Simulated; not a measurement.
# Run report: LaMnSbO, single-point calculation (part 1 of 2)

LaMnSbO (P4/nmm, 16 atoms in the cell), computed with DFT PBE+U, scalar-relativistic, plane waves, PAW, Ueff = 3.9 eV on Mn d, spin-polarised.

The structure derives from a Materials Project entry.

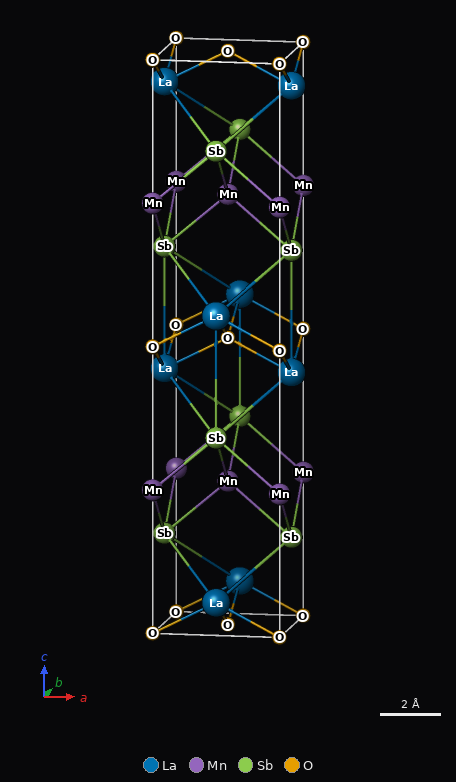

The structure as given in the input (ball-and-stick view of the cell of the calculation, seen slightly off an axis).

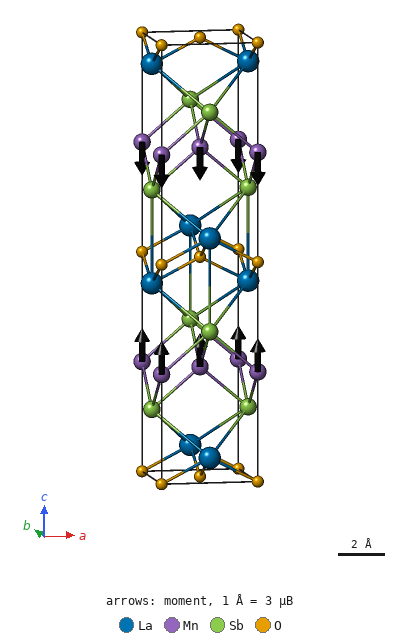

Magnetic moments of the sites as black arrows (ball-and-stick view of the cell of the calculation, seen slightly off an axis); small moments hardly show. The run is collinear, so the axis drawn is arbitrary. Site moments: Mn11, Mn12 (−4.50 μB); Mn3, Mn4 (4.50 μB). They are counted near the atoms and needn't add up to the moment of the cell. Atoms are counted from 1 in the order of the input.

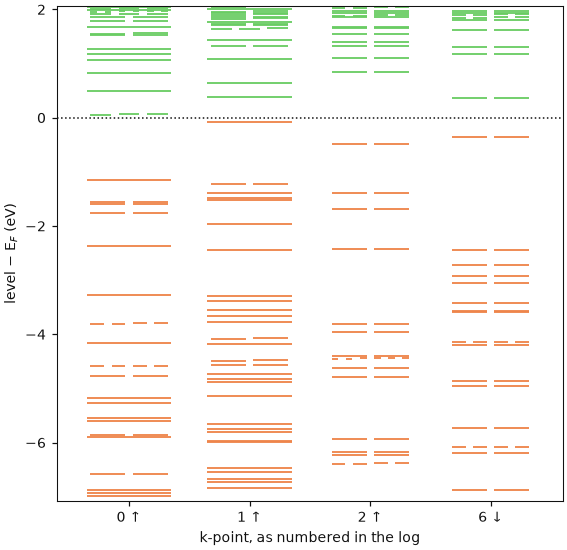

Kohn–Sham levels near the Fermi level (dotted) at the few k-points that the log prints; levels within 0.02 eV of each other stand side by side. The system is metallic on the full mesh.

The input that produced these results follows, with the program's output.

The input:
```yaml
crystal:
  lattice:
    - [4.3231962572, 0.0, 0.0]
    - [0.0, 4.3231962572, 0.0]
    - [0.0, 0.0, 19.4948752379]
  atoms:
    - { symbol: La, position: [0.0, 0.5, 0.4429886144] }
    - { symbol: La, position: [0.5, 0.0, 0.0570113856] }
    - { symbol: Mn, position: [0.0, 0.0, 0.25], spin: 5.0 }
    - { symbol: Mn, position: [0.5, 0.5, 0.25], spin: 5.0 }
    - { symbol: Sb, position: [0.5, 0.0, 0.3441962723] }
    - { symbol: Sb, position: [0.0, 0.5, 0.1558037277] }
    - { symbol: O, position: [0.5, 0.5, 0.0] }
    - { symbol: O, position: [0.0, 0.0, 0.0] }
    - { symbol: La, position: [0.0, 0.5, 0.9429886144] }
    - { symbol: La, position: [0.5, 0.0, 0.5570113856] }
    - { symbol: Mn, position: [0.0, 0.0, 0.75], spin: -5.0 }
    - { symbol: Mn, position: [0.5, 0.5, 0.75], spin: -5.0 }
    - { symbol: Sb, position: [0.5, 0.0, 0.8441962723] }
    - { symbol: Sb, position: [0.0, 0.5, 0.6558037277] }
    - { symbol: O, position: [0.5, 0.5, 0.5] }
    - { symbol: O, position: [0.0, 0.0, 0.5] }
basis:
  ecutwfc: 420
  ecutrho_ratio: 4
kpoints:
  mp_grid: { grid: [4, 4, 1] }
hamiltonian:
  xc: pbe
  hubbard: { sites: [{ species: Mn, l: d, u_eff: 3.9 }] }
scf:
  occupations: { method: gaussian, width: 0.05 }
  lower_state_search: "off"
output:
  forces: true
  stress: true
  eigenvalues: true
  populations: true
  hubbard: { sites: [{ species: La, l: f }, { species: Mn, l: d }] }
magnetization:
  spin_polarized: true
checkpoint:
  read: start.run
  write: ck
  compress: false
  write_wavefunctions: false
  write_every: 100000
```

Launch command:
```bash
dft run input.yaml --threads 4 --pin off --max-ram 10240MiB --backend cpu --events-out ev --progress --plain --runs-dir out
```

What the program printed:
```
checkpoint.read: the saved state is not known to keep all of this run's symmetry; the run is made under 8 of its 16 symmetry operations, on 7 k-points of its mesh in the place of 6
La: projections on atomic orbitals take those of the free atom [Kr 4d10] 4f0 5s2 5p6 5d1 6s2, of charge +0.00 (hamiltonian.pseudopotentials.projection_atoms); the dataset's partial waves leave at most 1.9e-5 of an orbital's norm unspanned inside its sphere
Mn: projections on atomic orbitals take those of the free atom [Ne] 3s2 3p6 3d5 4s2, of charge +0.00 (hamiltonian.pseudopotentials.projection_atoms); the dataset's partial waves leave at most 9.0e-7 of an orbital's norm unspanned inside its sphere
Sb: projections on atomic orbitals take those of the free atom [Kr] 4d10 5s2 5p3, of charge +0.00 (hamiltonian.pseudopotentials.projection_atoms); the dataset's partial waves leave at most 3.6e-6 of an orbital's norm unspanned inside its sphere
O: projections on atomic orbitals take those of the free atom [He] 2s2 2p4, of charge +0.00 (hamiltonian.pseudopotentials.projection_atoms); the dataset's partial waves leave at most 1.9e-8 of an orbital's norm unspanned inside its sphere
Engine: dft, aarch64-unknown-linux-gnu
Pseudopotentials: kind: paw
Pseudopotential: La, paw, valence charge 11, recommended cutoff 420 eV (normal), La.paw
Pseudopotential: Mn, paw, valence charge 15, recommended cutoff 420 eV (normal), Mn.paw
Pseudopotential: Sb, paw, valence charge 15, recommended cutoff 420 eV (normal), Sb.paw
Pseudopotential: O, paw, valence charge 6, recommended cutoff 420 eV (normal), O.paw
Functional definition: PBE
  parameter kappa = 0.804
  parameter beta = 0.06672455060314922
  exchange = pbe_x(kappa = kappa, mu = beta*pi^2/3)
  correlation = pbe_c(beta = beta)
Crystal: 16 atoms, lattice volume = 364.360 Å³
Basis set: ecut = 420 eV, 7113 PW (Γ), exchange–correlation on 60×60×270 points (8 copies of the dense FFT grid, shifted against one another)
Bands: 125, of which v1, the nominal top of the filled ones, is band 94 counted from 1 (93 counted from 0)
Symmetry: 8 space group operations
k-points: 7 of 16
Non-local potential: La, projectors of the file, l = 0: 3, l = 1: 2, l = 2: 2, l = 3: 3
Non-local potential: Mn, projectors of the file, l = 0: 3, l = 1: 2, l = 2: 3, l = 3: 1
Non-local potential: Sb, projectors of the file, l = 0: 2, l = 1: 2, l = 2: 2, l = 3: 2
Non-local potential: O, projectors of the file, l = 0: 2, l = 1: 2, l = 2: 1
PAW form: soft (Blöchl's): semilocal exchange-correlation on the pseudo side does not see the compensation charge
PAW one-centre angular grid: La, 590 points (default); XC on 64 Gauss nodes
PAW one-centre angular grid: Mn, 590 points (default); XC on 64 Gauss nodes
PAW one-centre angular grid: Sb, 590 points (default); XC on 64 Gauss nodes
PAW one-centre angular grid: O, 110 points (default); XC on 64 Gauss nodes
Initial density: read from a saved state, or passed on in memory by an earlier SCF of this step, an earlier step, the calling program or the single point that the run made first
Stability of the state it starts from, as read at its close in the collinear treatment: not read negative (lowest Ritz value 0.48 of the free energy's curvature over one without interaction, by its minimisation under the symmetry group of the SCF that read it); nothing settles its magnetic order
Starting moments: Σ|m| = 20 μB on 4 of 16 sites; this step starts from the density that it was given
Initial wavefunctions: pseudopotential atomic-orbital guess
Functional: x = pbe(κ = 0.804, μ = 0.2195149727645171), c = pbe(β = 0.06672455060314922)
iter 1 solved again at ethr=1.50e-5 eV; its pass at ethr=3.10e-3 eV (dr2=2.83e-2 eV) is discarded
SCF iter   1: F=—  HF=-68814.932471 eV  |F-HF|=—  |Δ(HF+E_count)|=         —  Δρ=1.75e-3 (↑1.75e-3 ↓1.75e-3)  dr2=1.97e-2  dr2_m=7.12e-3  M=0.000 μB ∫|m|=19.756 μB  β_m=0.30  ethr=1.50e-5  ⟨swp⟩=2.4  Hψ=10770  notcnv=0
preconditioner: auto → Resta (q_TF=auto, 2.443 Å⁻¹)  ε∞=5.0  [insulator: Δε(μ)=0.115 eV  Ē_g=10.124 eV  σ=0.050 eV  W_gap=0.90  n_scr=102 (ndim 8)  ℏωp=20.2 eV  f_vac=0.000  D(μ)=2.87/eV (n_scr^D=6)  ε∞_Penn≈5.0]
spin=Collinear: Resta preconditioning applied to the charge; magnetization (m = ρ↑ − ρ↓) channel mixes plain (no charge-response kernel on spin).
SCF iter   2: F=—  HF=-68814.938642 eV  |F-HF|=—  |Δ(HF+E_count)|=   6.17e-3  Δρ=1.33e-3 (↑1.33e-3 ↓1.33e-3)  dr2=6.29e-3  dr2_m=4.68e-3  M=0.000 μB ∫|m|=19.761 μB  β_m=0.65  ethr=1.05e-5  ⟨swp⟩=2.4  Hψ=2608  notcnv=0
SCF iter   3: F=—  HF=-68814.949538 eV  |F-HF|=—  |Δ(HF+E_count)|=   1.09e-2  Δρ=4.40e-4 (↑4.40e-4 ↓4.40e-4)  dr2=3.10e-3  dr2_m=1.04e-4  M=0.000 μB ∫|m|=19.773 μB  β_m=0.60  ethr=3.34e-6  ⟨swp⟩=3.0  Hψ=3514  notcnv=0
SCF iter   4: F=—  HF=-68814.949481 eV  |F-HF|=—  |Δ(HF+E_count)|=   5.75e-5  Δρ=1.01e-4 (↑1.01e-4 ↓1.00e-4)  dr2=1.34e-4  dr2_m=1.00e-5  M=-0.000 μB ∫|m|=19.770 μB  β_m=0.80  ethr=1.65e-6  ⟨swp⟩=2.3  Hψ=3388  notcnv=0
SCF iter   5: F=—  HF=-68814.949528 eV  |F-HF|=—  |Δ(HF+E_count)|=   4.71e-5  Δρ=6.56e-5 (↑6.56e-5 ↓6.55e-5)  dr2=5.72e-5  dr2_m=6.01e-7  M=0.000 μB ∫|m|=19.769 μB  β_m=0.69  ethr=7.13e-8  ⟨swp⟩=2.0  Hψ=2386  notcnv=0
SCF iter   6: F=—  HF=-68814.949494 eV  |F-HF|=—  |Δ(HF+E_count)|=   3.35e-5  Δρ=2.38e-5 (↑2.38e-5 ↓2.37e-5)  dr2=8.85e-6  dr2_m=1.91e-7  M=-0.000 μB ∫|m|=19.769 μB  β_m=0.64  ethr=3.04e-8  ⟨swp⟩=2.0  Hψ=2460  notcnv=0
SCF iter   7: F=—  HF=-68814.949494 eV  |F-HF|=—  |Δ(HF+E_count)|=   6.05e-8  Δρ=4.92e-6 (↑4.87e-6 ↓4.92e-6)  dr2=2.74e-7  dr2_m=2.74e-8  M=0.000 μB ∫|m|=19.769 μB  β_m=0.82  ethr=4.71e-9  ⟨swp⟩=2.0  Hψ=2208  notcnv=0
SCF iter   8: F=—  HF=-68814.949495 eV  |F-HF|=—  |Δ(HF+E_count)|=   2.24e-7  Δρ=1.44e-6 (↑1.44e-6 ↓1.03e-6)  dr2=1.07e-7  dr2_m=7.53e-10  M=-0.000 μB ∫|m|=19.769 μB  β_m=0.74  ethr=5.32e-11  ⟨swp⟩=7.9  Hψ=8060  notcnv=0
SCF iter   9: F=-68814.949495 eV  HF=-68814.949495 eV  |F-HF|=1.49e-8  |Δ(HF+E_count)|=   3.70e-9  Δρ=5.93e-7 (↑5.93e-7 ↓5.61e-7)  dr2=1.87e-8  dr2_m=1.74e-10  M=0.000 μB ∫|m|=19.769 μB  ethr=5.32e-11  ⟨swp⟩=4.0  Hψ=4580  notcnv=0
SCF 1 converged in 9 iterations: F = -68814.949495 eV  dr2 = 1.87e-8
  greatest PAW one-centre occupation: 1.003 electrons in one spin orbital (limit 2), on the Mn atom at site 11 (counted from 0), in its partial waves of l = 1
WARN: this result may not be the lowest state: it starts from a saved state, and a run that led to that state saw a lower one. See that run's warnings
SCF converged after 9 iterations
Magnetization: 0.0000 μB (94.0000 up, 94.0000 down)
Absolute magnetization: 19.7816 μB (∫|ρ↑−ρ↓|, with the PAW one-centre terms)
Spin contamination: 10.0264 ħ² per cell (⟨S²⟩ above its minimum at these occupations)
Per-site moments (μB) at R_I (Å): [(0.013816486389161442, 1.0026196505223364), (0.013816486389161805, 1.0026196505223361), (4.4955860525373845, 1.1699788535334317), (4.4955860525373845, 1.1699788535334317), (-0.003944942345484572, 1.1699788535334317), (-0.003944942345484016, 1.169978853533432), (1.5040658442500194e-7, 1.0026196505223361), (1.5040658429139514e-7, 1.0026196505223361), (-0.013816200543864518, 1.0026196505223364), (-0.013816200543865127, 1.002619650522336), (-4.495586275310442, 1.1699788535334317), (-4.495586275310443, 1.1699788535334317), (0.003950988235170592, 1.1699788535334321), (0.003950988235170551, 1.1699788535334317), (1.504065845615879e-7, 1.002619650522336), (1.504065842885515e-7, 1.002619650522336)]
Free energy (F): -68814.949495 eV
Harris-Foulkes:  -68814.949495 eV  (|F-HF|=1.49e-8)
Internal energy: -68814.947595 eV  (E = F + TS)
E sigma→0 (E₀):  -68814.948545 eV
Entropy (-TS):   -0.001899 eV (-0.119 meV/atom)
Fermi energy:    11.118407 eV
--- Per-component energies (eV) ---
  E_band       = -2060.990370
  E_kinetic    = 3481.917375
  E_local      = -20467.757554  (includes V_loc(G=0)·N_el)
  E_nonlocal   = 3036.944627
  E_hartree    = 8729.689531
  E_xc         = -1850.396398
  E_vxc        = -1919.707266  (∫ρ·V_xc dr)
  E_hubbard    = 2.678857  (on-site DFT+U / exact-exchange correction)
  E_vhub       = -35.944586  (the Hubbard potential's part of the band-sum identity)
  E_paw        = -45830.478684  (= ΣΔE_a)
  E_vpaw       = -3615.830557  (= ΣTr[D̂ρ^β])
  E_aug_tail   = 0.009552  (compensation charges beyond the density's cutoff)
  E_ewald      = -15917.554902
  E_smearing   = -0.001899  (= −TS)
  E_closure    = -0.000000  (closes the sum)
  Σ components = -68814.949495   (vs F -68814.949495, Δ=0.00e0)
--- Forces (eV/Å), atoms counted from 1 ---
  atom   1  La     0.00000000     0.00000000    -0.03042140
  atom   2  La     0.00000000     0.00000000     0.03042140
  atom   3  Mn    -0.00000000     0.00000000     0.00000000
  atom   4  Mn     0.00000000     0.00000000    -0.00000000
  atom   5  Sb     0.00000000     0.00000000     0.03490455
  atom   6  Sb     0.00000000     0.00000000    -0.03490455
  atom   7  O     -0.00000000     0.00000000    -0.00006104
  atom   8  O      0.00000000     0.00000000    -0.00006104
  atom   9  La    -0.00000000     0.00000000    -0.03031701
  atom  10  La    -0.00000000     0.00000000     0.03031701
  atom  11  Mn     0.00000000     0.00000000     0.00000000
  atom  12  Mn     0.00000000     0.00000000    -0.00000000
  atom  13  Sb     0.00000000     0.00000000     0.03491426
  atom  14  Sb     0.00000000     0.00000000    -0.03491426
  atom  15  O      0.00000000     0.00000000     0.00006104
  atom  16  O     -0.00000000     0.00000000     0.00006104
  max |Σ_I F_I| component: 1.65e-25 eV/Å
--- Stress (GPa, compression-positive) ---
        0.249710      -0.000007       0.000000
       -0.000007       0.249710       0.000000
        0.000000       0.000000      -0.043351
  P = ⅓ Tr σ = 0.1520 GPa (1.520 kbar)
--- Band table (eV; the first three rows and the last of 14) ---
```

Cost: the PBE+U single point behind this (16 atoms in its input) took 21 s of wall time on 4 threads of Arm Neoverse V1, with a peak memory of 1.7 GiB. The host was shared with other jobs. The program was a development build.
